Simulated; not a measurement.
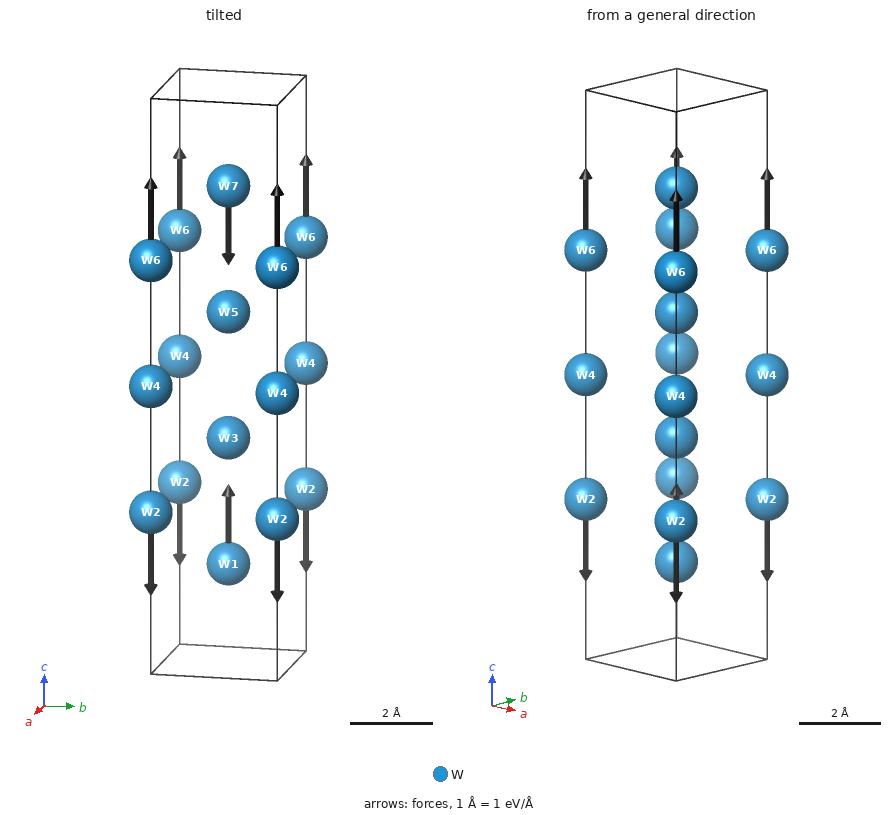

The figure gives a spheres-only picture of the atoms, viewed slightly off an axis and from a general direction. The parallelepiped is the simulation cell. The arrows are the computed forces on the atoms.

System: W. All computed values are from DFT PBE, scalar-relativistic, plane waves, PAW. Settings: a cutoff energy of 420 eV, an 11×11×1 k-point mesh, Gaussian smearing of 0.1 eV, no spin polarisation.

Is this an equilibrium geometry?

No. The atoms still feel forces of up to about 1.6 eV/Å, far above a usual threshold of 0.01 to 0.03 eV/Å.

It goes back to a structure based on an entry of the Crystallography Open Database, from which, or from its relaxed cell, a slab was cut. Earlier steps of the study, as a rule a relaxation of our own, may have changed the cell and positions, so they can lie some per cent off the listed ones. A calculation with the program used it as input.

Run time: the PBE single point behind this (7 atoms in its input) needed 20 s of wall time on one thread of virtual AMD Turin (Zen 5), with a peak memory of 0.46 GiB. The host was shared with other jobs. The program was a development build.
